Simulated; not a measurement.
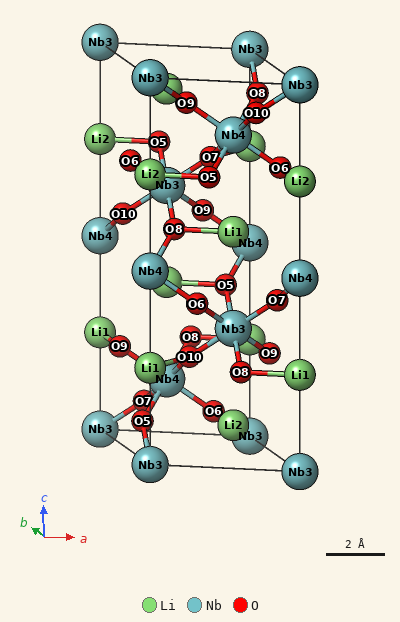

Figure 1. The input geometry (ball-and-stick view of the cell 3 times as large as that of the calculation, set on its symmetry axes, seen slightly off an axis; atoms are numbered from 1 in the order of the input). An atom can appear more than once, as a periodic image. Near neighbours in the periodic cell (some may lie outside the picture): Li has 3 O at 2.08 Å; Nb has 6 O at 2.00 Å; O has 1 Li at 2.08 Å and 2 Nb at 2.00 Å.

Geometry relaxation of LiNbO3 (part 1 of 2)

The run: geometry relaxation of LiNbO3 (R-3c, 10 atoms in the cell). Method and program: DFT PBE, scalar-relativistic, plane waves, PAW, PAW set soft_1, no spin polarisation.

The structure derives from an entry of the Crystallography Open Database. Figures and captions count atoms from 1; the log counts them from 0 in places.

### What the program printed
```
Engine: dft, aarch64-unknown-linux-gnu
Pseudopotentials: kind: paw
Pseudopotential: Li, paw, valence charge 3, recommended cutoff 420 eV (normal), [file]
Pseudopotential: Nb, paw, valence charge 13, recommended cutoff 420 eV (normal), [file]
Pseudopotential: O, paw, valence charge 6, recommended cutoff 420 eV (normal), [file]
Functional definition: PBE
  parameter kappa = 0.804
  parameter beta = 0.06672455060314922
  exchange = pbe_x(kappa = kappa, mu = beta*pi^2/3)
  correlation = pbe_c(beta = beta)
Crystal: 10 atoms, lattice volume = 111.864 Å³
Basis set: ecut = 520 eV, 3011 PW (Γ), exchange–correlation on 90×90×90 points (8 copies of the dense FFT grid, shifted against one another)
Bands: 44, of which v1, the nominal top of the filled ones, is band 34 counted from 1 (33 counted from 0)
Symmetry: 12 space group operations
Space group: R-3c (ITA 167), of the structure as read, at distance tolerance 4.8e-5 Å
k-points: 32 of 216
Non-local potential: Li, projectors of the file, l = 0: 3, l = 1: 2, l = 2: 1
Non-local potential: Nb, projectors of the file, l = 0: 3, l = 1: 2, l = 2: 2, l = 3: 1
Non-local potential: O, projectors of the file, l = 0: 2, l = 1: 2, l = 2: 1
PAW form: soft (Blöchl's): semilocal exchange-correlation on the pseudo side does not see the compensation charge
PAW one-centre angular grid: Li, 110 points (default); XC on 96 Gauss nodes
PAW one-centre angular grid: Nb, 590 points (default); XC on 64 Gauss nodes
PAW one-centre angular grid: O, 110 points (default); XC on 64 Gauss nodes
Initial density: superposition of atomic densities (chi_scale 0.1, normalization cell, long waves kept (reshape's long-wave potential 0.00 eV rms))
Initial wavefunctions: pseudopotential atomic-orbital guess
Functional: x = pbe(κ = 0.804, μ = 0.2195149727645171), c = pbe(β = 0.06672455060314922)
SCF iter   1: F=—  HF=-12930.875506 eV  |F-HF|=—  |Δ(HF+E_count)|=         —  Δρ=9.28e-2  dr2=1.01e1  ethr=3.10e-3  ⟨swp⟩=6.2  Hψ=5628  notcnv=0
preconditioner: auto → Resta (q_TF=auto, 2.511 Å⁻¹)  ε∞=4.9  [insulator: Δε(μ)=4.020 eV  Ē_g=12.348 eV  σ=0.020 eV  W_gap=1.00  n_scr=26 (ndim 8)  ℏωp=24.3 eV  f_vac=0.000  D(μ)=0.00/eV (n_scr^D=0)  ε∞_Penn≈4.9]
SCF iter   2: F=—  HF=-12929.220872 eV  |F-HF|=—  |Δ(HF+E_count)|=    1.65e0  Δρ=4.67e-2  dr2=9.73e-1  ethr=3.10e-3  ⟨swp⟩=2.9  Hψ=2711  notcnv=0  defer=107
SCF iter   3: F=—  HF=-12929.151563 eV  |F-HF|=—  |Δ(HF+E_count)|=   6.93e-2  Δρ=2.19e-2  dr2=2.57e-1  ethr=1.43e-3  ⟨swp⟩=2.0  Hψ=2090  notcnv=0  defer=107
SCF iter   4: F=—  HF=-12929.204054 eV  |F-HF|=—  |Δ(HF+E_count)|=   5.25e-2  Δρ=5.04e-3  dr2=1.54e-2  ethr=3.79e-4  ⟨swp⟩=3.0  Hψ=2529  notcnv=0  defer=107
SCF iter   5: F=—  HF=-12929.211958 eV  |F-HF|=—  |Δ(HF+E_count)|=   7.90e-3  Δρ=9.13e-4  dr2=5.99e-4  ethr=2.26e-5  ⟨swp⟩=2.0  Hψ=2090  notcnv=0  defer=107
SCF iter   6: F=—  HF=-12929.212361 eV  |F-HF|=—  |Δ(HF+E_count)|=   4.03e-4  Δρ=2.49e-4  dr2=8.41e-5  ethr=8.81e-7  ⟨swp⟩=2.3  Hψ=2115  notcnv=0  defer=107
SCF iter   7: F=—  HF=-12929.212482 eV  |F-HF|=—  |Δ(HF+E_count)|=   1.21e-4  Δρ=4.37e-5  dr2=3.80e-6  ethr=1.24e-7  ⟨swp⟩=2.9  Hψ=2826  notcnv=0  defer=107
SCF iter   8: F=-12929.212482 eV  HF=-12929.212482 eV  |F-HF|=1.44e-8  |Δ(HF+E_count)|=   3.85e-8  Δρ=7.66e-6  dr2=8.85e-8  ethr=1.47e-10  ⟨swp⟩=13.2  Hψ=9917  notcnv=0
SCF 1 converged in 8 iterations: F = -12929.212482 eV  dr2 = 8.85e-8
  greatest PAW one-centre occupation: 1.000 electrons in one spin orbital (limit 2), on the Li atom at site 1 (counted from 0), in its partial waves of l = 0
relax step   1: F+E_penalty+E_count = -12929.21248243 eV  Δ(F+E_penalty+E_count) = +0.000e0 eV  max|allowed force component| = 2.464e-1 eV/Å  Δτ_max = 0.0000 Å  P = -1.480 GPa  Ω = 111.864 Å³  (8 SCF iters, dr2 threshold 1.00e-7 eV, accepted)
Crystal: 10 atoms, lattice volume = 110.400 Å³
Basis set: ecut = 520 eV, 2957 PW (Γ), exchange–correlation on 90×90×90 points (8 copies of the dense FFT grid, shifted against one another)
Initial density: handed on by an earlier stage of this run
Initial wavefunctions: those handed on with the density
iter 1 solved again at ethr=1.56e-5 eV; its pass at ethr=3.10e-3 eV (dr2=1.06e-2 eV) is discarded
SCF iter   1: F=—  HF=-12929.250952 eV  |F-HF|=—  |Δ(HF+E_count)|=         —  Δρ=3.05e-3  dr2=1.07e-2  ethr=1.56e-5  ⟨swp⟩=3.2  Hψ=7470  notcnv=0
preconditioner: auto → Resta (q_TF=auto, 2.517 Å⁻¹)  ε∞=5.6  [insulator: Δε(μ)=2.512 eV  Ē_g=11.436 eV  σ=0.020 eV  W_gap=1.00  n_scr=26 (ndim 8)  ℏωp=24.5 eV  f_vac=0.010  D(μ)=0.00/eV (n_scr^D=0)  ε∞_Penn≈5.6]
SCF iter   2: F=—  HF=-12929.249219 eV  |F-HF|=—  |Δ(HF+E_count)|=   1.73e-3  Δρ=1.62e-3  dr2=2.33e-3  ethr=1.56e-5  ⟨swp⟩=2.0  Hψ=2308  notcnv=0
SCF iter   3: F=—  HF=-12929.248937 eV  |F-HF|=—  |Δ(HF+E_count)|=   2.82e-4  Δρ=8.48e-4  dr2=8.85e-4  ethr=3.43e-6  ⟨swp⟩=2.6  Hψ=1989  notcnv=0
SCF iter   4: F=—  HF=-12929.248919 eV  |F-HF|=—  |Δ(HF+E_count)|=   1.82e-5  Δρ=1.29e-4  dr2=1.74e-5  ethr=1.30e-6  ⟨swp⟩=2.1  Hψ=1978  notcnv=0
SCF iter   5: F=-12929.248924 eV  HF=-12929.248924 eV  |F-HF|=5.16e-7  |Δ(HF+E_count)|=   5.38e-6  Δρ=2.82e-5  dr2=7.98e-7  ethr=1.47e-9  ⟨swp⟩=10.2  Hψ=10070  notcnv=0
SCF 2 converged in 5 iterations: F = -12929.248924 eV  dr2 = 7.98e-7
relax step   2: F+E_penalty+E_count = -12929.24892443 eV  Δ(F+E_penalty+E_count) = -3.644e-2 eV  max|allowed force component| = 1.613e-1 eV/Å  Δτ_max = 0.0264 Å  P = -0.597 GPa  Ω = 110.400 Å³  energy of the carried Pulay correction = +1.402e-4 eV  (5 SCF iters, dr2 threshold 1.00e-6 eV, accepted)
Crystal: 10 atoms, lattice volume = 107.915 Å³
Basis set: ecut = 520 eV, 2891 PW (Γ), exchange–correlation on 90×90×90 points (8 copies of the dense FFT grid, shifted against one another)
iter 1 solved again at ethr=8.62e-5 eV; its pass at ethr=3.10e-3 eV (dr2=5.86e-2 eV) is discarded
SCF iter   1: F=—  HF=-12929.296955 eV  |F-HF|=—  |Δ(HF+E_count)|=         —  Δρ=6.59e-3  dr2=5.85e-2  ethr=8.62e-5  ⟨swp⟩=2.5  Hψ=6396  notcnv=0  defer=1
preconditioner: auto → Resta (q_TF=auto, 2.526 Å⁻¹)  ε∞=5.6  [insulator: Δε(μ)=2.631 eV  Ē_g=11.505 eV  σ=0.020 eV  W_gap=1.00  n_scr=26 (ndim 8)  ℏωp=24.8 eV  f_vac=0.009  D(μ)=0.00/eV (n_scr^D=0)  ε∞_Penn≈5.6]
SCF iter   2: F=—  HF=-12929.286921 eV  |F-HF|=—  |Δ(HF+E_count)|=   1.00e-2  Δρ=3.46e-3  dr2=1.85e-2  ethr=8.61e-5  ⟨swp⟩=2.0  Hψ=1693  notcnv=0
SCF iter   3: F=—  HF=-12929.282759 eV  |F-HF|=—  |Δ(HF+E_count)|=   4.16e-3  Δρ=6.32e-4  dr2=6.61e-4  ethr=2.71e-5  ⟨swp⟩=3.0  Hψ=2237  notcnv=0
SCF iter   4: F=—  HF=-12929.282780 eV  |F-HF|=—  |Δ(HF+E_count)|=   2.16e-5  Δρ=1.69e-4  dr2=3.65e-5  ethr=9.72e-7  ⟨swp⟩=2.7  Hψ=2422  notcnv=0
SCF iter   5: F=—  HF=-12929.282792 eV  |F-HF|=—  |Δ(HF+E_count)|=   1.19e-5  Δρ=3.49e-5  dr2=1.23e-6  ethr=5.37e-8  ⟨swp⟩=2.0  Hψ=2324  notcnv=0
SCF iter   6: F=-12929.282793 eV  HF=-12929.282793 eV  |F-HF|=5.22e-8  |Δ(HF+E_count)|=   1.14e-6  Δρ=5.57e-6  dr2=2.04e-8  ethr=1.47e-9  ⟨swp⟩=11.2  Hψ=9461  notcnv=0
SCF 3 converged in 6 iterations: F = -12929.282793 eV  dr2 = 2.04e-8
relax step   3: F+E_penalty+E_count = -12929.28279348 eV  Δ(F+E_penalty+E_count) = -3.387e-2 eV  max|allowed force component| = 9.615e-3 eV/Å  Δτ_max = 0.0512 Å  P = +0.908 GPa  Ω = 107.915 Å³  energy of the carried Pulay correction = +3.823e-4 eV  (6 SCF iters, dr2 threshold 1.00e-6 eV, accepted)
Crystal: 10 atoms, lattice volume = 109.359 Å³
Basis set: ecut = 520 eV, 2921 PW (Γ), exchange–correlation on 90×90×90 points (8 copies of the dense FFT grid, shifted against one another)
iter 1 solved again at ethr=1.01e-5 eV; its pass at ethr=3.10e-3 eV (dr2=6.84e-3 eV) is discarded
SCF iter   1: F=—  HF=-12929.278026 eV  |F-HF|=—  |Δ(HF+E_count)|=         —  Δρ=2.87e-3  dr2=6.89e-3  ethr=1.01e-5  ⟨swp⟩=2.4  Hψ=5983  notcnv=0
preconditioner: auto → Resta (q_TF=auto, 2.521 Å⁻¹)  ε∞=5.7  [insulator: Δε(μ)=2.464 eV  Ē_g=11.308 eV  σ=0.020 eV  W_gap=1.00  n_scr=26 (ndim 8)  ℏωp=24.6 eV  f_vac=0.013  D(μ)=0.00/eV (n_scr^D=0)  ε∞_Penn≈5.7]
SCF iter   2: F=—  HF=-12929.276620 eV  |F-HF|=—  |Δ(HF+E_count)|=   1.41e-3  Δρ=1.03e-3  dr2=1.01e-3  ethr=1.01e-5  ⟨swp⟩=2.0  Hψ=2387  notcnv=0
SCF iter   3: F=—  HF=-12929.276469 eV  |F-HF|=—  |Δ(HF+E_count)|=   1.51e-4  Δρ=4.80e-4  dr2=1.95e-4  ethr=1.49e-6  ⟨swp⟩=2.6  Hψ=1877  notcnv=0
SCF iter   4: F=—  HF=-12929.276563 eV  |F-HF|=—  |Δ(HF+E_count)|=   9.39e-5  Δρ=1.47e-4  dr2=2.09e-5  ethr=2.87e-7  ⟨swp⟩=2.0  Hψ=2496  notcnv=0
SCF iter   5: F=-12929.276569 eV  HF=-12929.276569 eV  |F-HF|=4.39e-7  |Δ(HF+E_count)|=   5.99e-6  Δρ=2.01e-5  dr2=4.75e-7  ethr=1.47e-9  ⟨swp⟩=8.7  Hψ=9522  notcnv=0
SCF 4 converged in 5 iterations: F = -12929.276569 eV  dr2 = 4.75e-7
relax step   4: F+E_penalty+E_count = -12929.27656915 eV  Δ(F+E_penalty+E_count) = +6.224e-3 eV  max|allowed force component| = 1.263e-1 eV/Å  Δτ_max = 0.0017 Å  P = -1.942 GPa  Ω = 109.359 Å³  energy of the carried Pulay correction = +2.409e-4 eV  (5 SCF iters, dr2 threshold 1.00e-6 eV, rejected (line search))
Crystal: 10 atoms, lattice volume = 108.701 Å³
Basis set: ecut = 520 eV, 2903 PW (Γ), exchange–correlation on 90×90×90 points (8 copies of the dense FFT grid, shifted against one another)
iter 1 solved again at ethr=4.53e-6 eV; its pass at ethr=3.10e-3 eV (dr2=3.08e-3 eV) is discarded
SCF iter   1: F=—  HF=-12929.285640 eV  |F-HF|=—  |Δ(HF+E_count)|=         —  Δρ=1.78e-3  dr2=2.62e-3  ethr=4.53e-6  ⟨swp⟩=2.4  Hψ=6091  notcnv=0
preconditioner: auto → Resta (q_TF=auto, 2.523 Å⁻¹)  ε∞=5.7  [insulator: Δε(μ)=2.508 eV  Ē_g=11.415 eV  σ=0.020 eV  W_gap=1.00  n_scr=26 (ndim 8)  ℏωp=24.7 eV  f_vac=0.011  D(μ)=0.00/eV (n_scr^D=0)  ε∞_Penn≈5.7]
SCF iter   2: F=—  HF=-12929.285031 eV  |F-HF|=—  |Δ(HF+E_count)|=   6.09e-4  Δρ=6.94e-4  dr2=6.60e-4  ethr=3.86e-6  ⟨swp⟩=2.0  Hψ=2219  notcnv=0
SCF iter   3: F=—  HF=-12929.284907 eV  |F-HF|=—  |Δ(HF+E_count)|=   1.23e-4  Δρ=3.70e-4  dr2=1.56e-4  ethr=9.71e-7  ⟨swp⟩=2.0  Hψ=1475  notcnv=0
SCF iter   4: F=—  HF=-12929.284875 eV  |F-HF|=—  |Δ(HF+E_count)|=   3.20e-5  Δρ=9.83e-5  dr2=1.07e-5  ethr=2.30e-7  ⟨swp⟩=2.0  Hψ=2008  notcnv=0
SCF iter   5: F=—  HF=-12929.284881 eV  |F-HF|=—  |Δ(HF+E_count)|=   5.35e-6  Δρ=1.74e-5  dr2=3.64e-7  ethr=1.57e-8  ⟨swp⟩=2.9  Hψ=2510  notcnv=0
SCF iter   6: F=—  HF=-12929.284982 eV  |F-HF|=—  |Δ(HF+E_count)|=   1.02e-4  Δρ=3.91e-6  dr2=1.55e-8  ethr=5.35e-10  ⟨swp⟩=2.0  Hψ=2411  notcnv=0
SCF iter   7: F=—  HF=-12929.284982 eV  |F-HF|=—  |Δ(HF+E_count)|=   1.30e-8  Δρ=5.33e-7  dr2=2.67e-10  ethr=2.28e-11  ⟨swp⟩=2.0  Hψ=2414  notcnv=0
SCF iter   8: F=-12929.284982 eV  HF=-12929.284982 eV  |F-HF|=3.27e-11  |Δ(HF+E_count)|=  5.04e-10  Δρ=1.22e-7  dr2=1.57e-11  ethr=1.00e-12  ⟨swp⟩=6.9  Hψ=6428  notcnv=0
SCF 5 converged in 8 iterations: F = -12929.284982 eV  dr2 = 1.57e-11
relax step   5: F+E_penalty+E_count = -12929.28498226 eV  Δ(F+E_penalty+E_count) = -2.189e-3 eV  max|allowed force component| = 6.973e-3 eV/Å  Δτ_max = 0.0091 Å  P = -0.025 GPa  Ω = 108.701 Å³  energy of the carried Pulay correction = +3.051e-4 eV  (8 SCF iters, accepted)
Crystal: 10 atoms, lattice volume = 108.641 Å³
iter 1 solved again at ethr=5.16e-8 eV; its pass at ethr=3.10e-3 eV (dr2=3.51e-5 eV) is discarded
SCF iter   1: F=—  HF=-12929.284931 eV  |F-HF|=—  |Δ(HF+E_count)|=         —  Δρ=1.56e-4  dr2=3.43e-5  ethr=5.16e-8  ⟨swp⟩=2.1  Hψ=5076  notcnv=0
preconditioner: auto → Resta (q_TF=auto, 2.523 Å⁻¹)  ε∞=5.7  [insulator: Δε(μ)=2.511 eV  Ē_g=11.416 eV  σ=0.020 eV  W_gap=1.00  n_scr=26 (ndim 8)  ℏωp=24.7 eV  f_vac=0.011  D(μ)=0.00/eV (n_scr^D=0)  ε∞_Penn≈5.7]
SCF iter   2: F=—  HF=-12929.284923 eV  |F-HF|=—  |Δ(HF+E_count)|=   7.88e-6  Δρ=8.59e-5  dr2=7.56e-6  ethr=5.04e-8  ⟨swp⟩=2.4  Hψ=1872  notcnv=0
SCF iter   3: F=—  HF=-12929.284917 eV  |F-HF|=—  |Δ(HF+E_count)|=   6.03e-6  Δρ=4.36e-5  dr2=2.80e-6  ethr=1.11e-8  ⟨swp⟩=2.5  Hψ=2027  notcnv=0
SCF iter   4: F=—  HF=-12929.285023 eV  |F-HF|=—  |Δ(HF+E_count)|=   1.05e-4  Δρ=7.86e-6  dr2=7.06e-8  ethr=4.12e-9  ⟨swp⟩=2.0  Hψ=1935  notcnv=0
SCF iter   5: F=-12929.285023 eV  HF=-12929.285023 eV  |F-HF|=2.14e-9  |Δ(HF+E_count)|=   1.18e-8  Δρ=1.76e-6  dr2=2.78e-9  ethr=4.47e-12  ⟨swp⟩=6.4  Hψ=7979  notcnv=0
SCF 6 converged in 5 iterations: F = -12929.285023 eV  dr2 = 2.78e-9
relax step   6: F+E_penalty+E_count = -12929.28502261 eV  Δ(F+E_penalty+E_count) = -4.036e-5 eV  max|allowed force component| = 1.806e-4 eV/Å  Δτ_max = 0.0014 Å  P = -0.001 GPa  Ω = 108.641 Å³  energy of the carried Pulay correction = +3.110e-4 eV  (5 SCF iters, dr2 threshold 3.04e-9 eV, accepted)
Initial wavefunctions: pseudopotential atomic-orbital guess (no wavefunctions were taken with the density)
iter 1 solved again at ethr=9.50e-9 eV; its pass at ethr=3.10e-3 eV (dr2=6.46e-6 eV) is discarded
SCF iter   1: F=—  HF=-12929.284515 eV  |F-HF|=—  |Δ(HF+E_count)|=         —  Δρ=3.33e-5  dr2=1.18e-7  ethr=9.50e-9  ⟨swp⟩=3.4  Hψ=9957  notcnv=0
preconditioner: auto → Resta (q_TF=auto, 2.523 Å⁻¹)  ε∞=5.7  [insulator: Δε(μ)=2.509 eV  Ē_g=11.415 eV  σ=0.020 eV  W_gap=1.00  n_scr=26 (ndim 8)  ℏωp=24.7 eV  f_vac=0.011  D(μ)=0.00/eV (n_scr^D=0)  ε∞_Penn≈5.7]
SCF iter   2: F=—  HF=-12929.284680 eV  |F-HF|=—  |Δ(HF+E_count)|=   1.65e-4  Δρ=1.73e-5  dr2=3.65e-8  ethr=1.73e-10  ⟨swp⟩=2.2  Hψ=1954  notcnv=0
SCF iter   3: F=—  HF=-12929.284680 eV  |F-HF|=—  |Δ(HF+E_count)|=   1.10e-7  Δρ=4.32e-6  dr2=1.58e-8  ethr=5.37e-11  ⟨swp⟩=2.0  Hψ=2175  notcnv=0
SCF iter   4: F=—  HF=-12929.284680 eV  |F-HF|=—  |Δ(HF+E_count)|=   2.05e-9  Δρ=4.52e-7  dr2=1.83e-10  ethr=2.32e-11  ⟨swp⟩=2.6  Hψ=2169  notcnv=0
SCF iter   5: F=-12929.284680 eV  HF=-12929.284680 eV  |F-HF|=7.28e-12  |Δ(HF+E_count)|=  1.35e-10  Δρ=1.34e-7  dr2=2.00e-11  ethr=1.00e-12  ⟨swp⟩=6.1  Hψ=5861  notcnv=0
SCF 7 converged in 5 iterations: F = -12929.284680 eV  dr2 = 2.00e-11
relax step   7: F+E_penalty+E_count = -12929.28468006 eV  Δ(F+E_penalty+E_count) = +3.426e-4 eV  max|allowed force component| = 2.086e-4 eV/Å  Δτ_max = 0.0000 Å  P = +0.003 GPa  Ω = 108.641 Å³  stress off target by 3.04e-3 GPa  SCF on the basis re-selected at this cell (its energy is not comparable with the rows above)  (5 SCF iters)
```

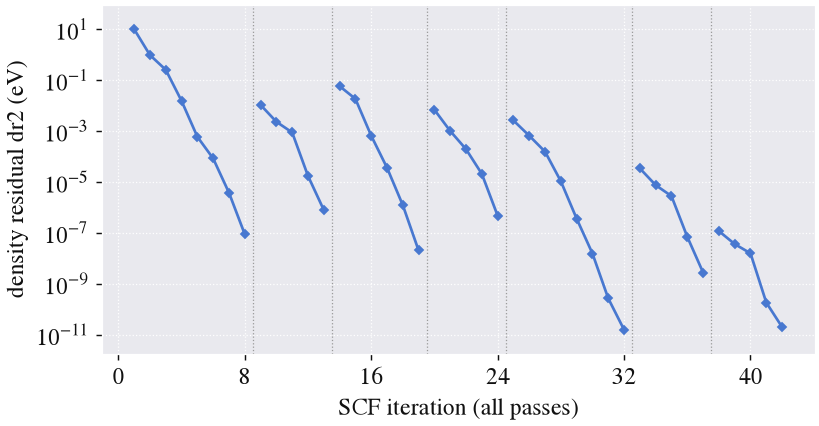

Figure 2. Convergence of the self-consistent field: density residual dr2 against the SCF iteration. The dotted lines part the SCF passes of the relaxation: geometry steps, rejected trials and re-solves on a re-selected basis. The 7 passes take 5 to 8 iterations each, 42 in all.

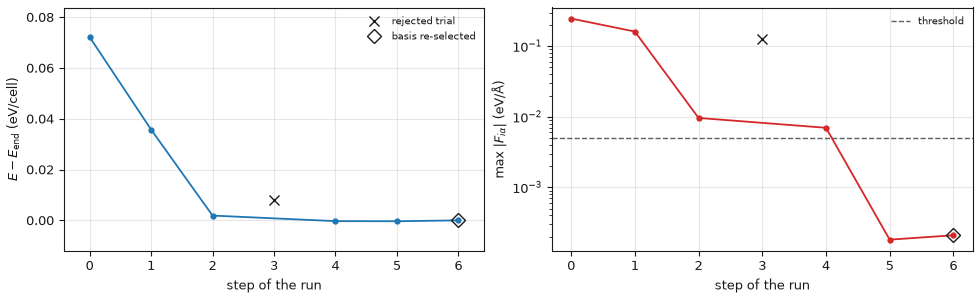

Figure 3. Progress of the relaxation, step by step (the first geometry is step 0 here and step 1 in the log).

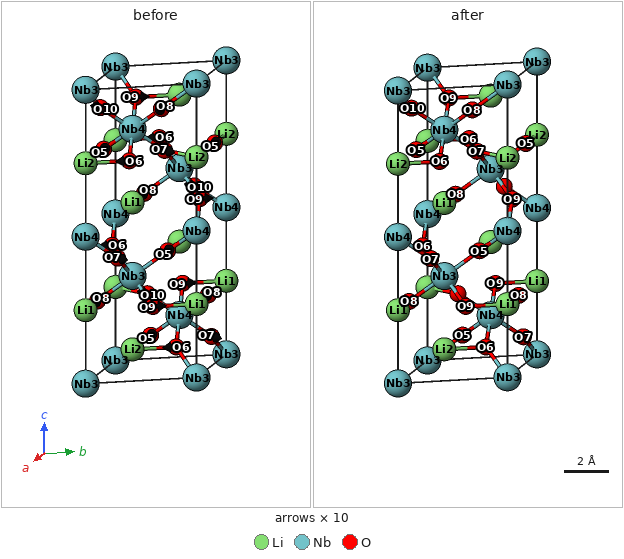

Figure 4. Before (left) and after (right) the relaxation, at one scale (ball-and-stick view of the cell 3 times as large as that of the calculation, set on its symmetry axes, seen slightly off an axis). The black arrows give the displacements (without the part carried along by the change of the cell), magnified 10 times. The largest moves relative to the cell, 0.069 Å, are those of O5, O6, O7, O8, O9 and O10. Li and Nb stay in place. The volume changes by −2.9 %, with a = b 5.290 → 5.223 Å (−1.3 %), c 13.849 → 13.795 Å (−0.4 %). Among the contacts that change: Li1–O10 2.082 → 1.987 Å. Among the angles that change: Nb3–O5–Nb4 147.2° → 143.5°. The space group stays R-3c (No. 167). Over 5 geometry steps the energy falls by 72.5 meV per cell of the calculation. The largest force component goes from 0.25 to 0.00021 eV/Å. Pressure: −1.48 GPa at the start and 0.00 GPa at the end. The line search rejected the trial step at point 3 (counted from 0) and went back. A last SCF at the same geometry on a re-selected plane-wave basis shifts the energy by +0.3 meV per cell of the calculation. (Atoms are counted from 1 in the order of the input.)

Run time: a run of the PBE cell relaxation behind this (10 atoms in its input) took 15 s on 4 threads of Intel Xeon Platinum 8488C (Sapphire Rapids), with a peak memory of 0.61 GiB. Launch command: `dft run input.yaml --threads 4 --pin off --max-ram 8192MiB --backend cpu --events-out ev --progress --plain --runs-dir out`. The host was shared, so the time is rough. The program was a development build.
